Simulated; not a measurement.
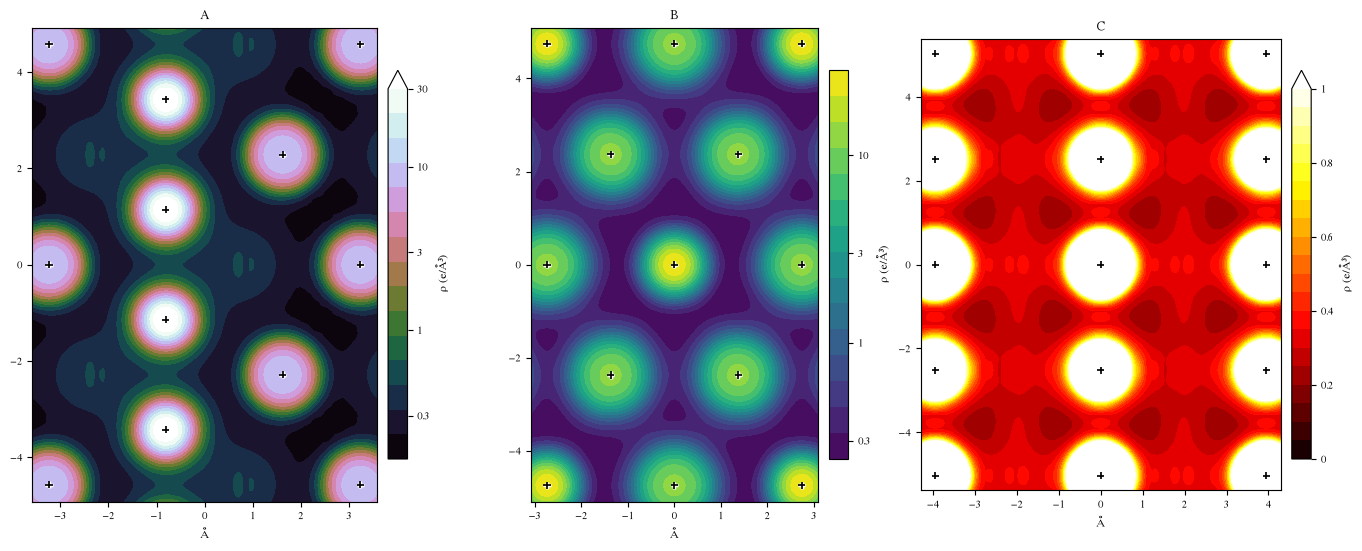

The valence pseudo-density of 3 systems, each on a plane through atoms (crosses mark nuclei in the plane).

Theory: DFT PBEsol, scalar-relativistic, plane waves, PAW.

System 1: MnPt3, the (111) plane of the conventional cell. Space group Pm-3m; spin-polarised.

System 2: Co2Ge, the (010) plane of the conventional cell. Space group P6₃/mmc; a structure from a database of computed crystals, not necessarily the ambient phase; changed on purpose from its base cell (strain along c alone, the other axes held, atoms relaxed: +2.0 %); computed pressure about −4 GPa in this cell; computed without spin polarisation.

System 3: TiCo2, the (011) plane of the conventional cell. Space group Fd-3m; computed pressure about 10 GPa in this cell; computed without spin polarisation.

```cif
data_structure
_symmetry_space_group_name_H-M 'P 1'
_symmetry_Int_Tables_number 1
_cell_length_a 6.4665
_cell_length_b 6.4665
_cell_length_c 6.4665
_cell_angle_alpha 90.000
_cell_angle_beta 90.000
_cell_angle_gamma 90.000
_cell_volume 270.41
loop_
_atom_site_label
_atom_site_type_symbol
_atom_site_fract_x
_atom_site_fract_y
_atom_site_fract_z
_atom_site_occupancy
Ti1 Ti 0.00000 0.00000 0.00000 1
Ti2 Ti 0.50000 0.50000 0.00000 1
Ti3 Ti 0.50000 0.00000 0.50000 1
Ti4 Ti 0.00000 0.50000 0.50000 1
Ti5 Ti 0.25000 0.25000 0.25000 1
Ti6 Ti 0.75000 0.75000 0.25000 1
Ti7 Ti 0.75000 0.25000 0.75000 1
Ti8 Ti 0.25000 0.75000 0.75000 1
Co1 Co 0.62500 0.12500 0.12500 1
Co2 Co 0.12500 0.62500 0.12500 1
Co3 Co 0.12500 0.12500 0.62500 1
Co4 Co 0.62500 0.62500 0.62500 1
Co5 Co 0.62500 0.37500 0.37500 1
Co6 Co 0.12500 0.87500 0.37500 1
Co7 Co 0.12500 0.37500 0.87500 1
Co8 Co 0.62500 0.87500 0.87500 1
Co9 Co 0.87500 0.37500 0.12500 1
Co10 Co 0.37500 0.87500 0.12500 1
Co11 Co 0.37500 0.37500 0.62500 1
Co12 Co 0.87500 0.87500 0.62500 1
Co13 Co 0.87500 0.12500 0.37500 1
Co14 Co 0.37500 0.62500 0.37500 1
Co15 Co 0.37500 0.12500 0.87500 1
Co16 Co 0.87500 0.62500 0.87500 1
```

Match each panel to its system.

Panel A is system 3, TiCo2: the plane holds Ti and Co. Co–Co (2.29 Å): the density is about 0.49 e/Å³ at the midpoint. Panel B is system 1, MnPt3: the plane holds Mn and Pt. Mn–Pt (2.74 Å): ρ is about 0.32 e/Å³ halfway. Panel C is system 2, Co2Ge: the plane holds Co and Ge. Co–Ge (2.52 Å): ρ at the midpoint is about 0.39 e/Å³, with its minimum of 0.33 e/Å³ about 1.4 Å from Co.

Cost: 3 timed runs behind this (inputs of 4 to 6 atoms) took 21 s to 3.1 min of wall time each, on one thread of Intel Xeon Platinum 8259CL (Skylake/Cascade Lake) or virtual AMD Turin (Zen 5). Among them: PBEsol single point (6 atoms), 21 s; PBEsol cell relaxation (4 atoms), 3.1 min. Launch command: `dft run input.yaml --threads 1 --pin off --max-ram 2560MiB --backend cpu --events-out ev --progress --plain --runs-dir out`. The times give a sense of scale, and aren't a controlled comparison. The hosts were shared with other jobs. The program was a development build.
